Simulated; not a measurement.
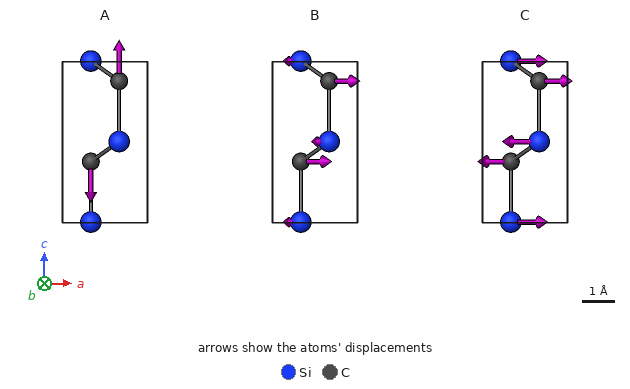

Modes of a crystal of SiC, space group P6₃mc (No. 186), at the zone centre (one member of each degenerate set). Displacements are drawn as purple arrows; their common scale and sign are arbitrary. The picture is a ball-and-stick view of the cell of the calculation, seen along the b axis.

Method: DFT PBEsol, scalar-relativistic, plane waves, PAW.

Frequencies are those without the non-analytic (LO–TO) term.

Which are infrared-active and which Raman-active?

A is B₁, silent by symmetry (neither infrared- nor Raman-active) (826 cm⁻¹). B is E₁, infrared- and Raman-active by symmetry (790 cm⁻¹). C is E₂, Raman-active by symmetry (253 cm⁻¹).

The PBEsol phonon run behind this needed 9.6 min on one thread of AMD EPYC 7R43 (Zen 3), with a peak memory of 1.6 GiB. The host was shared, and the program was a development build.
